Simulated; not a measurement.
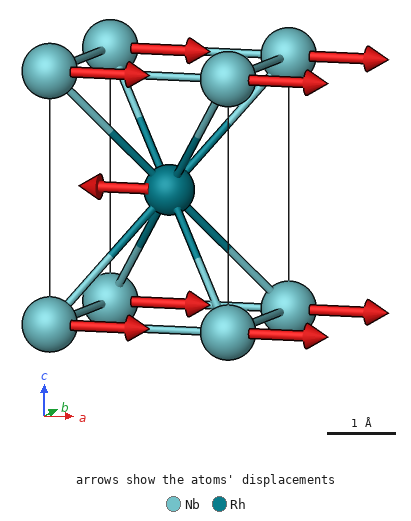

The lowest optical mode of solid NbRh, space group P4/mmm (No. 123), at the zone centre. The red arrows are the displacements of the atoms (eigenvector over the root of the mass), of arbitrary overall length and sign. A ball-and-stick model of the cell of the calculation, seen slightly off an axis.

The calculation used an electronic-structure code, DFT LDA, scalar-relativistic, plane waves, PAW. Set-up: plane-wave cutoff 420 eV; k-point mesh 14 × 14 × 12; occupations fermi dirac; smearing width 0.15 eV; no spin polarisation.

The frequencies depend somewhat on the k-mesh and the smearing.

### Is the structure stable against all modes at this point?

Yes: this softest mode has a real frequency, and so have all others here. That speaks for this wave vector alone: the rest of the zone isn't judged here. This is the E_u mode (doubly degenerate; one member of the set is drawn) at 158 cm⁻¹, the lowest optical level, infrared-active by symmetry. The Nb sublattice moves against the Rh sublattice, along a; the kinetic energy is shared as Nb 53 %, Rh 47 %. In this calculation the crystal has no gap, so free carriers would screen its infrared response.

Timing: the LDA phonon run behind this took 78 s on one thread of Arm Neoverse V2, with a peak memory of 0.98 GiB. Launch command: `dft run input.yaml --threads 1 --pin off --max-ram 3072MiB --backend cpu --events-out ev --progress --plain --runs-dir out`. The host was shared with other jobs. The program was a development build.
